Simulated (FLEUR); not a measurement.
## P: 5 runs along one coordinate

System: P (R-3m, 2 atoms in the cell).
Method: Kohn-Sham DFT of a periodic cell, PBE, all-electron, spin-polarised (FLEUR MaX-R8.1 (later development tree)).

The 5 runs differ only in the geometry, by an even scaling of the cell at fixed fractional positions. The structure derives from a Materials Project entry.

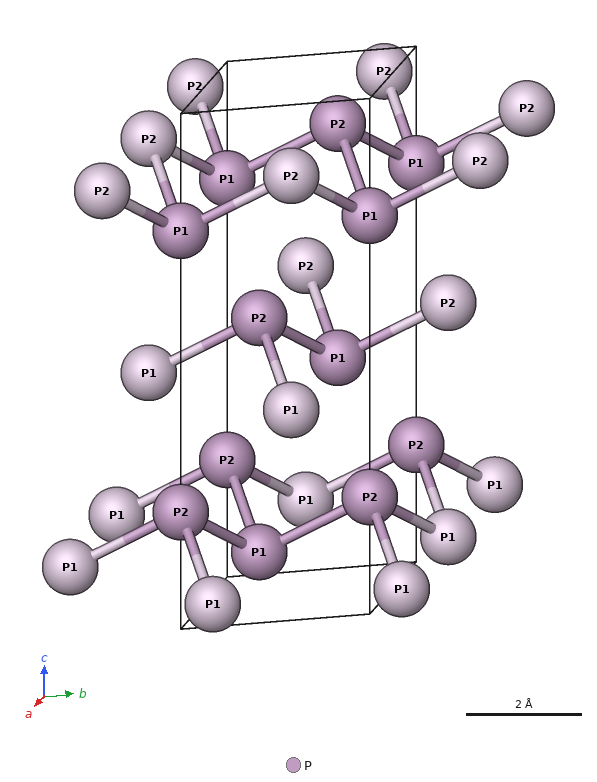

Figure 1. The structure of run 3 (ball-and-stick view of the cell 3 times as large as that of the calculation, set on its symmetry axes, seen slightly off an axis; neighbours outside the cell are drawn fainter; atoms are numbered from 1 in the order of the input).

**Input of run 3**
```
<?xml version="1.0" encoding="UTF-8" standalone="no"?>
<fleurInput fleurInputVersion="0.39">
   <comment>
      P                                                                                                   
   </comment>
   <calculationSetup>
      <cutoffs Kmax="4.0" Gmax="20.0" GmaxXC="20.0" numbands="0"/>
      <scfLoop itmax="60" minDistance="0.00001" maxIterBroyd="15" imix="Anderson" alpha="0.05" precondParam="0.0" spinf="2.0" sdNocoIR="T"/>
      <coreElectrons ctail="T" frcor="F" kcrel="0" coretail_lmax="0"/>
      <xcFunctional name="pbe" relativisticCorrections="F"/>
      <magnetism jspins="2"/>
      <soc l_soc="F" theta="0.0" phi="0.0" spav="F"/>
      <expertModes spex="0" secvar="F"/>
      <geometryOptimization l_f="F" forcealpha="1.0" forcemix="BFGS" epsdisp="0.00001" epsforce="0.00001"/>
      <ldaU l_linMix="F" mixParam="0.05" spinf="1.0"/>
   </calculationSetup>
   <cell>
      <bzIntegration valenceElectrons="22.0" mode="hist" fermiSmearingEnergy="0.00183747">
         <kPointListSelection listName="default-1"/>
         <!-- k-points included here -->
         <xi:include xmlns:xi="http://www.w3.org/2001/XInclude" href="kpts.xml"> </xi:include>
      </bzIntegration>
      <!-- symmetry operations included here -->
      <xi:include xmlns:xi="http://www.w3.org/2001/XInclude" href="sym.xml"> </xi:include>
      <bulkLattice scale="1.0000000000">
         <bravaisMatrix>
            <row-1>    3.2611479527465850     1.8828246484504163     5.9142380805038144</row-1>
            <row-2>   -3.2611479527465850     1.8828246484504163     5.9142380805038144</row-2>
            <row-3>    0.0000000000000000    -3.7656492967118598     5.9142380805038144</row-3>
         </bravaisMatrix>
      </bulkLattice>
   </cell>
   <atomSpecies>
      <species name="Phosphorou.500" element="P" atomicNumber="15">
         <mtSphere radius="1.95" gridPoints="665" logIncrement="0.017"/>
         <atomicCutoffs lmax="6" lnonsphr="4"/>
         <electronConfig flipSpins="F">
            <coreConfig>(1s1/2) (2s1/2)</coreConfig>
            <valenceConfig>(2p1/2) (2p3/2) (3s1/2) (3p1/2) (3p3/2)</valenceConfig>
            <stateOccupation state="(3p1/2)" spinUp="0.5" spinDown="0.5"/>
            <stateOccupation state="(3p3/2)" spinUp="1.25" spinDown="0.75"/>
         </electronConfig>
         <energyParameters s="3" p="3" d="3" f="4"/>
         <lo type="SCLO" l="1" n="2" eDeriv="0"/>
         <lo type="SCLO" l="0" n="3" eDeriv="2"/>
         <lo type="SCLO" l="2" n="3" eDeriv="2"/>
         <lo type="SCLO" l="3" n="4" eDeriv="2"/>
      </species>
   </atomSpecies>
   <atomGroups>
      <atomGroup species="Phosphorou.500">
         <relPos label="                   1">-.2270802500 -.2270802500 -.2270802500</relPos>
         <relPos label="                   2">.2270802500 .2270802500 .2270802500</relPos>
         <force calculate="T" relaxXYZ="TTT"/>
      </atomGroup>
   </atomGroups>
   <output dos="F" band="F" slice="F">
      <checks vchk="F" cdinf="F"/>
      <bandDOS minEnergy="-.5*Htr" maxEnergy="0.5*Htr" sigma="0.015" storeEVData="T"/>
      <vacuumDOS vacdos="F" integ="F" star="F" nstars="0" locx1="0.0" locy1="0.0" locx2="0.0" locy2="0.0" nstm="0" tworkf="0.0"/>
      <unfoldingBand unfoldBand="F" supercellX="1" supercellY="1" supercellZ="1"/>
      <plotting iplot="0" polar="F">
         <plot TwoD="T" vec1="  1.0  0.0  0.0" vec2="  0.0  1.0  0.0" vec3="  0.0  0.0  1.0" zero="  0.0  0.0  0.0" file="plot"/>
      </plotting>
      <chargeDensitySlicing numkpt="0" minEigenval="0.0" maxEigenval="0.0" nnne="0" pallst="F"/>
      <specialOutput eonly="F"/>
      <moessbauerParams electricFieldGradient="T" isomerShift="T" coreHyperfine="T" valenceHyperfine="T"/>
      <magneticCircularDichroism mcd="F" energyLo="-10.0" energyUp="0.0"/>
   </output>
  <!-- We include the file relax.xml here to enable relaxations (see documentation) -->
  <xi:include xmlns:xi="http://www.w3.org/2001/XInclude" href="relax.xml"> <xi:fallback/> </xi:include>
</fleurInput>
```

Command:
```bash
inpgen -f crystal.txt -profile fast; fleur_MPI
```

Run 2 has the same physical settings and fractional positions; its lattice vectors (Å) are:
```
   1.702402    0.982882    3.087382
  -1.702402    0.982882    3.087382
   0.000000   -1.965764    3.087382
```

**Results, with one run withheld**

```csv
run,volume per atom (Å³),"free energy per atom, from the lowest run given (meV)"
1,15.175,32.81
2,15.498,?
3,16.144,1.50
4,16.789,0.00
5,17.112,4.20
```

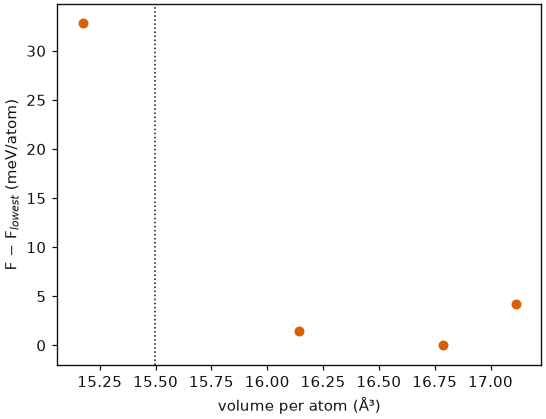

Figure 2. Free energy per atom of the runs given; the dotted line marks run 2.

Fit the runs given and predict run 2.

A quadratic polynomial in V^(−2/3) (the Birch–Murnaghan form), fitted to the 4 runs given, misses them by at most 0.07 meV per atom. With x = V^(−2/3) − 0.15570 Å⁻², it reads F = 0.044763 + 1312.5 x + 4.146e+05 x² (meV per atom). At run 2 it gives 17.93 meV per atom, and the run itself gives 17.91. The fit has its minimum at 16.528 Å³ per atom, where V d²F/dV² gives 84.9 GPa. Cell shape and fractional positions are held, so this is the stiffness under even scaling; the relaxed bulk modulus wasn't computed.

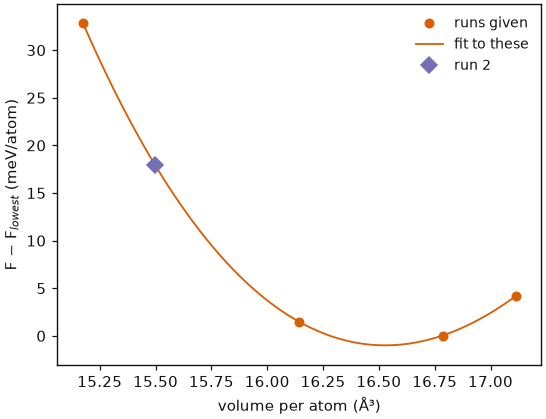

Figure 3. The fit and the withheld run.

**Output (run 2)**
```
Welcome to FLEUR        (www.flapw.de)
      MaX-Release 8.1          (www.max-centre.eu)

 ========== k-point set info ==========
 Selected k-point list: default-1
 k-point list type: mesh
 9 x 9 x 9
 Number of k points: 85

 ------------Calculation Setup---------------------------
 Number of MPI-tasks      :            1
 Number of PE/node        :            1
 Number of OMP-threads    :            1
 Most efficient MPI parallelization for:
           1           5          17          85
 Additional eigenvalue parallelization possible
 Number of basis functions:          292
 Approximate size of matrices (H+S) per k-point:         0.001 GB
 --------------------------------------------------------

 Iteration:     1   Distance:       7.13859190 me/bohr^3

 Iteration:     2   Distance:       6.74077720 me/bohr^3

 Iteration:     3   Distance:       1.64175344 me/bohr^3

 Iteration:     4   Distance:       0.73534788 me/bohr^3

 Iteration:     5   Distance:       0.20112948 me/bohr^3

 Iteration:     6   Distance:       0.12192149 me/bohr^3

 Iteration:     7   Distance:       0.02602427 me/bohr^3

 Iteration:     8   Distance:       0.01749792 me/bohr^3

 Iteration:     9   Distance:       0.00721836 me/bohr^3

 Iteration:    10   Distance:       0.00118034 me/bohr^3

 Iteration:    11   Distance:       0.00104515 me/bohr^3

 Iteration:    12   Distance:       0.00027397 me/bohr^3

 Iteration:    13   Distance:       0.00004117 me/bohr^3

 Iteration:    14   Distance:       0.00004043 me/bohr^3

 Iteration:    15   Distance:       0.00000489 me/bohr^3

 ********************************************************************
 Run finished successfully
 Stop message:
   all done
 ********************************************************************
```

Timing: 5 timed runs behind this (PBE equation of state; inputs of 2 atoms) took 47 to 57 s of wall time each (median 53 s), on one thread of Arm Neoverse V1. The hosts were shared with other jobs.
